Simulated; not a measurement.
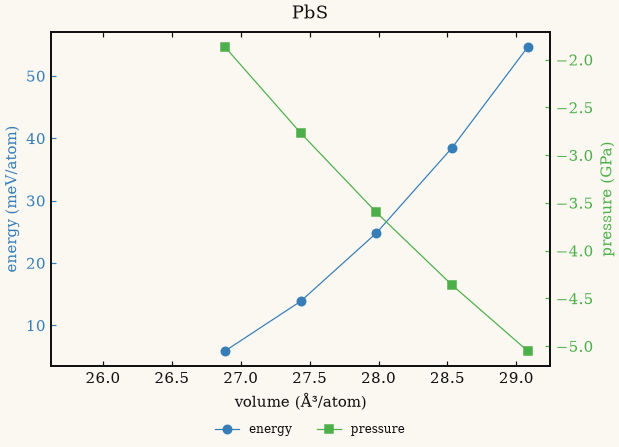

The picture above shows the energy and pressure against volume for PbS, space group P-6m2 (No. 187).

The given structure:
```
CELL_PARAMETERS angstrom
4.08970 0.00000 0.00000
-2.04485 3.54178 0.00000
0.00000 0.00000 3.78817
ATOMIC_POSITIONS crystal
Pb 0.00000 0.00000 0.00000
S 0.66667 0.33333 0.50000
```

How it was computed, with an electronic-structure code: all-electron LAPW DFT, no spin polarisation; energies at scaled volumes of the given cell, shape and fractions fixed, counted from the fit's minimum, third-order Birch-Murnaghan fit. Level: PBEsol.

| setting | value |
| --- | --- |
| k mesh | 8×8×7 |
| occupations | Fermi–Dirac |
| smearing width | 0.05 eV |
| potentials | all electron LAPW, scalar relativistic |
| program settings | basis error eV/atom 0.001 |

The points at volume 25.79 Å³/atom and 26.34 Å³/atom are left out of the plot. What values does the calculation give there?

```
volume (Å³/atom)  energy (meV/atom)  pressure (GPa)
           25.79               0.09            0.28
           26.34               1.16           -0.87
```

Keep in mind: spin-orbit coupling left out, heavy elements; the atomic fractions, and in a volume scan the shape, are frozen while scaling, which makes layered, chain and framework solids too stiff.

Run time: the PBEsol equation of state behind this (2 atoms in its input) took 2.1 min of wall time on one thread of Intel Xeon at 2.7 GHz. The host was shared with other jobs. The program was a development build.
